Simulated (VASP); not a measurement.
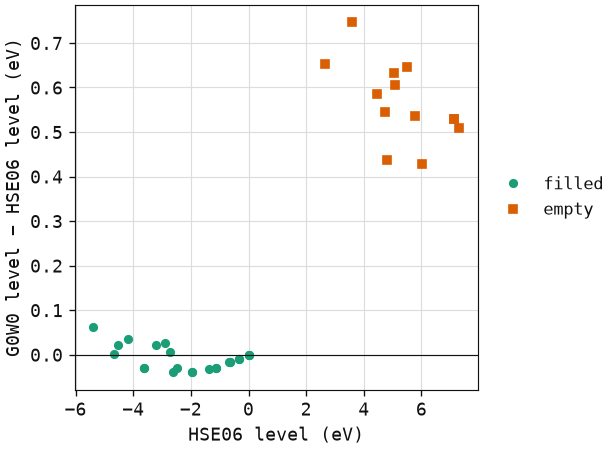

Change of each level from HSE06 to G0W0 against its HSE06 energy, both sets counted from their own valence top.

System: rocksalt MgSe, space group Fm-3m (No. 225), 2 atoms in the primitive cell; cubic a = 5.451 Å. Starting point: HSE06, VASP PAW PBE potentials, release 64 (Se_GW, Mg_GW), no spin polarisation, no spin-orbit coupling, 4×4×4 k mesh, 450 eV cutoff, Gaussian smearing of 0.01 eV (VASP). Many-body step: G0W0 with cutoff of the response function 100 eV, frequency points 64, empty bands 136 and GW iterations 1.

> What does G0W0 do to the gap?

Over the k points that were corrected, the smallest gap goes from 2.65 eV in HSE06 (Γ to X) to 3.31 eV in G0W0 (Γ to X), a change of +0.66 eV (+25 %).

> Is the correction a rigid shift of the empty levels?

Counted from the valence top, the lowest empty level moves by +0.75 eV at Γ, +0.66 eV at X and +0.54 eV at L; over the 8 points that were corrected the shifts run from +0.54 to +0.75 eV: a spread of 0.21 eV on a mean of 0.62 eV, so one scissor shift describes this level only roughly.

> Is the valence band stretched or squeezed?

Down to 5.4 eV under the top, the filled levels keep their spacing within a few percent.

| k point | HSE06 direct gap (eV) | G0W0 direct gap (eV) |
| --- | --- | --- |
| Γ | 3.59 | 4.34 |
| X | 4.60 | 5.29 |
| L | 5.38 | 5.94 |

The k mesh is coarse (spacing up to 0.50 Å⁻¹), so the values aren't converged, least of all with exact exchange. Bands, screening cutoff and mesh are small and nothing is extrapolated, so the quasiparticle values aren't converged. The PAW data sets were made with another functional. Spin-orbit coupling is left out, which matters for Se.

Cost: the VASP run behind this (2 atoms in its input) took 16 min on one MPI rank of Intel Xeon Platinum 8488C (Sapphire Rapids). The command was `mpirun -np 1 vasp_std > vasp.out`. The host was shared with other jobs.
